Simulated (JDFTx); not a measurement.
Run report: Ti, geometry relaxation (part 2 of 2)

The same run, continued: Ti (2 atoms in the cell); Kohn-Sham DFT of a periodic cell, PBE, PseudoDojo-SR-PBE-0.5-stringent, no spin polarisation (JDFTx 1.7.0 (patched build)); cutoff 1142.88 eV, 5×5×3 k-mesh, fermi-dirac of 0.05 eV. The structure derives from an entry of the Crystallography Open Database.

Geometry of the input (Å; fractional positions):
```
2.9500  0.0000  0.0000
-1.4750  2.5548  0.0000
0.0000  0.0000  4.6800
Ti 0.6667  0.3333  0.7500
Ti 0.3333  0.6667  0.2500
```

**What the program printed, continued**
```
# Stress tensor in Cartesian coordinates [Eh/a0^3]:
[ -1.66131e-05            0            0  ]
[            0 -1.66131e-05            0  ]
[            0            0  2.45171e-05  ]

# Ionic positions in cartesian coordinates:
ion Ti   2.778588184013389   1.604218636034585   6.569785655316268 1
ion Ti  -0.000000000000000   3.208437272069171   2.189928551772089 1

# Forces in Cartesian coordinates:
force Ti   0.000000000000000  -0.000000000000000   0.000000000000000 1
force Ti  -0.000000000000000  -0.000000000000000   0.000000000000000 1

# Energy components:
   Eewald =      -84.9842936022826336
       EH =       24.2169512763351769
     Eloc =      -88.6463453374327202
      Enl =        1.1656950193805797
      Exc =      -17.4510827803189095
 Exc_core =        2.0835971833123947
       KE =       46.9886885431481005
-------------------------------------
     Etot =     -116.6267896978579870
       TS =        0.0008392996696737
-------------------------------------
        F =     -116.6276289975276654

LatticeMinimize: Iter:   2  F: -116.627628997527665  |grad|_K:  1.284e-03  alpha:  1.000e+00  linmin: -3.762e-01

#--- Lowdin population analysis ---
# oxidation-state Ti +0.127 +0.127

-------- Electronic minimization -----------
Will mix electronic density at each iteration.
	FillingsUpdate:  mu: +0.492575452  nElectrons: 24.000000
	FillingsUpdate:  mu: +0.492074107  nElectrons: 24.000000
SCF: Cycle:  0   F: -116.627650157314704   dF: -2.767e-05   |Residual|: 6.384e-04   |deigs|: 1.946e-06
	FillingsUpdate:  mu: +0.492086520  nElectrons: 24.000000
SCF: Cycle:  1   F: -116.627650410886289   dF: -2.536e-07   |Residual|: 2.324e-04   |deigs|: 1.892e-05
	FillingsUpdate:  mu: +0.492089459  nElectrons: 24.000000
[... 8 further cycles ...]
SCF: Cycle: 10   F: -116.627650633786530   dF: -6.137e-10   |Residual|: 2.658e-05   |deigs|: 4.690e-07
	FillingsUpdate:  mu: +0.492082195  nElectrons: 24.000000
SCF: Cycle: 11   F: -116.627650634168944   dF: -3.824e-10   |Residual|: 2.341e-05   |deigs|: 5.542e-07
SCF: Converged (|Delta E|<1.000000e-09 for 2 iters).

Setting wave functions to eigenvectors of Hamiltonian
# Lattice vectors:
R =
[       5.5659     -2.78295            0  ]
[            0      4.82021            0  ]
[            0            0      8.73934  ]
unit cell volume = 234.466

# Strain tensor in Cartesian coordinates:
[  -0.00157795            0            0  ]
[            0  -0.00157795            0  ]
[            0            0   -0.0118248  ]

# Stress tensor in Cartesian coordinates [Eh/a0^3]:
[ -9.97482e-06            0            0  ]
[            0 -9.97482e-06            0  ]
[            0            0  1.91113e-05  ]

# Ionic positions in cartesian coordinates:
ion Ti   2.782947749159886   1.606735632145593   6.554505282801978 1
ion Ti   0.000000000000000   3.213471264291187   2.184835094267326 1

# Forces in Cartesian coordinates:
force Ti   0.000000000000000   0.000000000000000  -0.000000000000000 1
force Ti  -0.000000000000000   0.000000000000000  -0.000000000000000 1

# Energy components:
   Eewald =      -84.9580508880280121
       EH =       24.2303346901237795
     Eloc =      -88.6848058131551369
      Enl =        1.1655734941478351
      Exc =      -17.4505023309173488
 Exc_core =        2.0835971844406442
       KE =       46.9870363520579346
-------------------------------------
     Etot =     -116.6268173113303135
       TS =        0.0008333228386250
-------------------------------------
        F =     -116.6276506341689441

LatticeMinimize: Iter:   3  F: -116.627650634168944  |grad|_K:  8.987e-04  alpha:  1.000e+00  linmin: -9.921e-01

#--- Lowdin population analysis ---
# oxidation-state Ti +0.127 +0.127

-------- Electronic minimization -----------
Will mix electronic density at each iteration.
	FillingsUpdate:  mu: +0.492082195  nElectrons: 24.000000
	FillingsUpdate:  mu: +0.491724733  nElectrons: 24.000000
SCF: Cycle:  0   F: -116.627668826046303   dF: -1.175e-04   |Residual|: 1.192e-03   |deigs|: 8.282e-06
	FillingsUpdate:  mu: +0.491765616  nElectrons: 24.000000
SCF: Cycle:  1   F: -116.627669769565330   dF: -9.435e-07   |Residual|: 4.310e-04   |deigs|: 5.717e-05
	FillingsUpdate:  mu: +0.491785577  nElectrons: 24.000000
[... 11 further cycles ...]
SCF: Cycle: 13   F: -116.627670673811352   dF: -5.667e-10   |Residual|: 3.484e-05   |deigs|: 1.244e-06
	FillingsUpdate:  mu: +0.491779932  nElectrons: 24.000000
SCF: Cycle: 14   F: -116.627670674159120   dF: -3.478e-10   |Residual|: 3.083e-05   |deigs|: 1.060e-06
SCF: Converged (|Delta E|<1.000000e-09 for 2 iters).

Setting wave functions to eigenvectors of Hamiltonian
# Lattice vectors:
R =
[      5.58162     -2.79081            0  ]
[            0      4.83383            0  ]
[            0            0      8.69312  ]
unit cell volume = 234.546

# Strain tensor in Cartesian coordinates:
[   0.00124341            0            0  ]
[            0   0.00124341            0  ]
[            0            0   -0.0170507  ]

# Stress tensor in Cartesian coordinates [Eh/a0^3]:
[  8.54188e-07            0            0  ]
[            0  8.54188e-07            0  ]
[            0            0  3.41444e-06  ]

# Ionic positions in cartesian coordinates:
ion Ti   2.790811840605249   1.611275967458738   6.519842720002302 1
ion Ti   0.000000000000000   3.222551934917477   2.173280906667434 1

# Forces in Cartesian coordinates:
force Ti  -0.000000000000000   0.000000000000000   0.000000000000000 1
force Ti   0.000000000000000   0.000000000000000   0.000000000000000 1

# Energy components:
   Eewald =      -84.9403282762584695
       EH =       24.2414142224941536
     Eloc =      -88.7133790312672659
      Enl =        1.1652581124807579
      Exc =      -17.4504085532086215
 Exc_core =        2.0835971635988035
       KE =       46.9869891512374309
-------------------------------------
     Etot =     -116.6268572109232480
       TS =        0.0008134632358789
-------------------------------------
        F =     -116.6276706741591198

LatticeMinimize: Iter:   4  F: -116.627670674159120  |grad|_K:  1.371e-04  alpha:  1.000e+00  linmin: -5.510e-01

#--- Lowdin population analysis ---
# oxidation-state Ti +0.127 +0.127

-------- Electronic minimization -----------
Will mix electronic density at each iteration.
	FillingsUpdate:  mu: +0.491779932  nElectrons: 24.000000
	FillingsUpdate:  mu: +0.492510638  nElectrons: 24.000000
SCF: Cycle:  0   F: -116.627670337937488   dF: -3.585e-06   |Residual|: 1.655e-04   |deigs|: 3.182e-07
	FillingsUpdate:  mu: +0.492527094  nElectrons: 24.000000
SCF: Cycle:  1   F: -116.627670462121444   dF: -1.242e-07   |Residual|: 9.304e-05   |deigs|: 2.423e-05
	FillingsUpdate:  mu: +0.492547375  nElectrons: 24.000000
[... 5 further cycles ...]
SCF: Cycle:  7   F: -116.627670538905107   dF: -6.852e-10   |Residual|: 1.103e-05   |deigs|: 1.135e-07
	FillingsUpdate:  mu: +0.492558531  nElectrons: 24.000000
SCF: Cycle:  8   F: -116.627670539168463   dF: -2.634e-10   |Residual|: 1.465e-05   |deigs|: 4.675e-07
SCF: Converged (|Delta E|<1.000000e-09 for 2 iters).

Setting wave functions to eigenvectors of Hamiltonian
LatticeMinimize: 	Wolfe criterion not satisfied: alpha: 1  (E-E0)/|gdotd0|: 0.158743  gdotd/gdotd0: -1.13889 (taking cubic step)

-------- Electronic minimization -----------
Will mix electronic density at each iteration.
	FillingsUpdate:  mu: +0.492558531  nElectrons: 24.000000
	FillingsUpdate:  mu: +0.492129782  nElectrons: 24.000000
SCF: Cycle:  0   F: -116.627670795041865   dF: -1.255e-06   |Residual|: 9.690e-05   |deigs|: 1.134e-07
	FillingsUpdate:  mu: +0.492119293  nElectrons: 24.000000
SCF: Cycle:  1   F: -116.627670839882654   dF: -4.484e-08   |Residual|: 5.812e-05   |deigs|: 1.558e-05
	FillingsUpdate:  mu: +0.492105608  nElectrons: 24.000000
[... 3 further cycles ...]
SCF: Cycle:  5   F: -116.627670864291730   dF: -7.276e-10   |Residual|: 2.134e-06   |deigs|: 9.147e-07
	FillingsUpdate:  mu: +0.492099379  nElectrons: 24.000000
SCF: Cycle:  6   F: -116.627670864725346   dF: -4.336e-10   |Residual|: 2.865e-06   |deigs|: 3.861e-07
SCF: Converged (|Delta E|<1.000000e-09 for 2 iters).

Setting wave functions to eigenvectors of Hamiltonian
# Lattice vectors:
R =
[      5.58111     -2.79055            0  ]
[            0      4.83338            0  ]
[            0            0      8.68976  ]
unit cell volume = 234.412

# Strain tensor in Cartesian coordinates:
[   0.00115118            0            0  ]
[            0   0.00115118            0  ]
[            0            0   -0.0174308  ]

# Stress tensor in Cartesian coordinates [Eh/a0^3]:
[ -9.10285e-07            0            0  ]
[            0 -9.10285e-07            0  ]
[            0            0   5.3416e-07  ]

# Ionic positions in cartesian coordinates:
ion Ti   2.790554759712486   1.611127541736090   6.517321457147347 1
ion Ti   0.000000000000000   3.222255083472181   2.172440485715782 1

# Forces in Cartesian coordinates:
force Ti  -0.000000000000000   0.000000000000000   0.000000000000000 1
force Ti   0.000000000000000   0.000000000000000   0.000000000000000 1

# Energy components:
   Eewald =      -84.9561801573174336
       EH =       24.2341179580240720
     Eloc =      -88.6910665828498708
      Enl =        1.1651973422022599
      Exc =      -17.4508662669377195
 Exc_core =        2.0835971660826251
       KE =       46.9883415337948662
-------------------------------------
     Etot =     -116.6268590070012152
       TS =        0.0008118577241335
-------------------------------------
        F =     -116.6276708647253457

LatticeMinimize: Iter:   5  F: -116.627670864725346  |grad|_K:  5.272e-05  alpha:  4.071e-01  linmin: -6.801e-02

#--- Lowdin population analysis ---
# oxidation-state Ti +0.127 +0.127

-------- Electronic minimization -----------
Will mix electronic density at each iteration.
	FillingsUpdate:  mu: +0.492099379  nElectrons: 24.000000
	FillingsUpdate:  mu: +0.492031048  nElectrons: 24.000000
SCF: Cycle:  0   F: -116.627670890252148   dF: -5.446e-08   |Residual|: 1.936e-05   |deigs|: 1.842e-08
	FillingsUpdate:  mu: +0.492030259  nElectrons: 24.000000
SCF: Cycle:  1   F: -116.627670894453757   dF: -4.202e-09   |Residual|: 8.677e-06   |deigs|: 1.493e-06
	FillingsUpdate:  mu: +0.492029652  nElectrons: 24.000000
SCF: Cycle:  2   F: -116.627670895083270   dF: -6.295e-10   |Residual|: 3.402e-06   |deigs|: 1.023e-06
	FillingsUpdate:  mu: +0.492029253  nElectrons: 24.000000
SCF: Cycle:  3   F: -116.627670895482552   dF: -3.993e-10   |Residual|: 3.142e-06   |deigs|: 5.951e-07
SCF: Converged (|Delta E|<1.000000e-09 for 2 iters).

Setting wave functions to eigenvectors of Hamiltonian
# Lattice vectors:
R =
[      5.58162     -2.79081            0  ]
[            0      4.83382            0  ]
[            0            0      8.68922  ]
unit cell volume = 234.44

# Strain tensor in Cartesian coordinates:
[   0.00124226            0            0  ]
[            0   0.00124226            0  ]
[            0            0    -0.017492  ]

# Stress tensor in Cartesian coordinates [Eh/a0^3]:
[ -2.79046e-07            0            0  ]
[            0 -2.79046e-07            0  ]
[            0            0  6.22236e-07  ]

# Ionic positions in cartesian coordinates:
ion Ti   2.790808648616042   1.611274124562911   6.516915281457223 1
ion Ti   0.000000000000000   3.222548249125822   2.172305093819074 1

# Forces in Cartesian coordinates:
force Ti   0.000000000000000   0.000000000000000   0.000000000000000 1
force Ti  -0.000000000000000  -0.000000000000000  -0.000000000000000 1

# Energy components:
   Eewald =      -84.9526266954877087
       EH =       24.2358334611047894
     Eloc =      -88.6961683034316337
      Enl =        1.1652005135845924
      Exc =      -17.4507753055663599
 Exc_core =        2.0835971666490529
       KE =       46.9880798713607319
-------------------------------------
     Etot =     -116.6268592917865874
       TS =        0.0008116036959658
-------------------------------------
        F =     -116.6276708954825523

LatticeMinimize: Iter:   6  F: -116.627670895482552  |grad|_K:  2.787e-05  alpha:  1.000e+00  linmin: -8.501e-01
LatticeMinimize: Converged (|Delta F|<1.000000e-06 for 2 iters).

#--- Lowdin population analysis ---
# oxidation-state Ti +0.127 +0.127

Dumping 'run.eigStats' ...
	eMin: -1.595347 at state 0 ( [ +0.000000 +0.000000 +0.000000 ] spin 0 )
	HOMO: +0.490544 at state 3 ( [ +0.000000 +0.200000 +0.333333 ] spin 0 )
	mu  : +0.492029
	LUMO: +0.495649 at state 1 ( [ +0.000000 +0.000000 +0.333333 ] spin 0 )
	eMax: +0.619997 at state 6 ( [ +0.200000 +0.200000 +0.000000 ] spin 0 )
	HOMO-LUMO gap: +0.005106
	Optical gap  : +0.015270 at state 9 ( [ +0.200000 +0.400000 +0.333333 ] spin 0 )
Done!
```

**Trajectory as extended XYZ (Å, eV, eV/Å), 7 frames, from step=0 to step=6**
```
2
Lattice="2.9500 0.0000 0.0000 -1.4750 2.5548 0.0000 0.0000 0.0000 4.6800" Properties=species:S:1:pos:R:3:forces:R:3 step=0 energy=-3173.59544
Ti    1.4750    0.8516    3.5100    0.0000   0.0000   0.0000
Ti    0.0000    1.7032    1.1700    0.0000   0.0000   0.0000
2
Lattice="2.9480 0.0000 0.0000 -1.4740 2.5531 0.0000 0.0000 0.0000 4.6719" Properties=species:S:1:pos:R:3:forces:R:3 step=1 energy=-3173.59668
Ti    1.4740    0.8510    3.5039    0.0000   0.0000   0.0000
Ti    0.0000    1.7020    1.1680    0.0000   0.0000   0.0000
2
Lattice="2.9407 0.0000 0.0000 -1.4704 2.5467 0.0000 0.0000 0.0000 4.6354" Properties=species:S:1:pos:R:3:forces:R:3 step=2 energy=-3173.59946
Ti    1.4704    0.8489    3.4766    0.0000   0.0000   0.0000
Ti    0.0000    1.6978    1.1589    0.0000   0.0000   0.0000
2
Lattice="2.9453 0.0000 0.0000 -1.4727 2.5507 0.0000 0.0000 0.0000 4.6247" Properties=species:S:1:pos:R:3:forces:R:3 step=3 energy=-3173.60005
Ti    1.4727    0.8502    3.4685    0.0000   0.0000   0.0000
Ti    0.0000    1.7005    1.1562    0.0000   0.0000   0.0000
2
Lattice="2.9537 0.0000 0.0000 -1.4768 2.5580 0.0000 0.0000 0.0000 4.6002" Properties=species:S:1:pos:R:3:forces:R:3 step=4 energy=-3173.60059
Ti    1.4768    0.8527    3.4502    0.0000   0.0000   0.0000
Ti    0.0000    1.7053    1.1501    0.0000   0.0000   0.0000
2
Lattice="2.9534 0.0000 0.0000 -1.4767 2.5577 0.0000 0.0000 0.0000 4.5984" Properties=species:S:1:pos:R:3:forces:R:3 step=5 energy=-3173.60060
Ti    1.4767    0.8526    3.4488    0.0000   0.0000   0.0000
Ti    0.0000    1.7051    1.1496    0.0000   0.0000   0.0000
2
Lattice="2.9537 0.0000 0.0000 -1.4768 2.5579 0.0000 0.0000 0.0000 4.5981" Properties=species:S:1:pos:R:3:forces:R:3 step=6 energy=-3173.60060
Ti    1.4768    0.8526    3.4486    0.0000   0.0000   0.0000
Ti    0.0000    1.7053    1.1495    0.0000   0.0000   0.0000
```

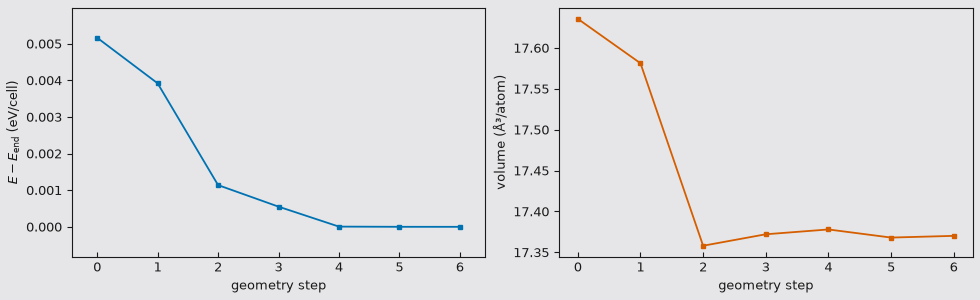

Progress of the relaxation, step by step (steps are counted from 0).

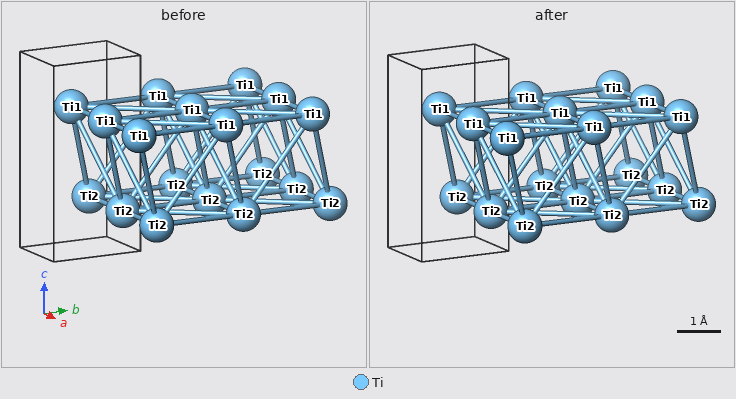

Before (left) and after (right) the relaxation, at one scale (ball-and-stick view of the cell of the calculation, repeated 3 × 3 × 1, seen slightly off an axis). The energy falls by 5.2 meV per cell of the calculation in 6 geometry steps. All forces vanish by symmetry, so only the cell relaxes. No atom moves by more than 0.005 Å relative to the cell. The drawn cell changes as follows: a = b 2.950 → 2.954 Å (+0.1 %), c 4.680 → 4.598 Å (−1.7 %); the volume changes by −1.5 %. Among the contacts that change: Ti1–Ti2 2.894 → 2.862 Å. The space group stays P6_3/mmc (No. 194). (Atoms are counted from 1 in the order of the input.)

**Key numbers**

- outcome: converged
- space group (tolerance 0.01 Å): P6₃/mmc (194)
- electrons treated: 24
- free energy: −3173.6006 eV
- Fermi energy: 13.389 eV
- gap on the k-point mesh: none (metallic)
- pressure: 0.00 GPa
- final volume: 34.74 Å³
- largest force (length of the vector) at the end: under 0.001 eV/Å
- final cell: a = 2.954 Å, b = 2.954 Å, c = 4.598 Å, α = 90.00°, β = 90.00°, γ = 120.00°

Points of doubt noted for this run: coarse mesh. The k-point mesh may be coarse for a cell of this size, so the results may not be converged.

Hardware used: one thread of AMD EPYC 9R45 (Zen 5). The host was shared with other jobs.
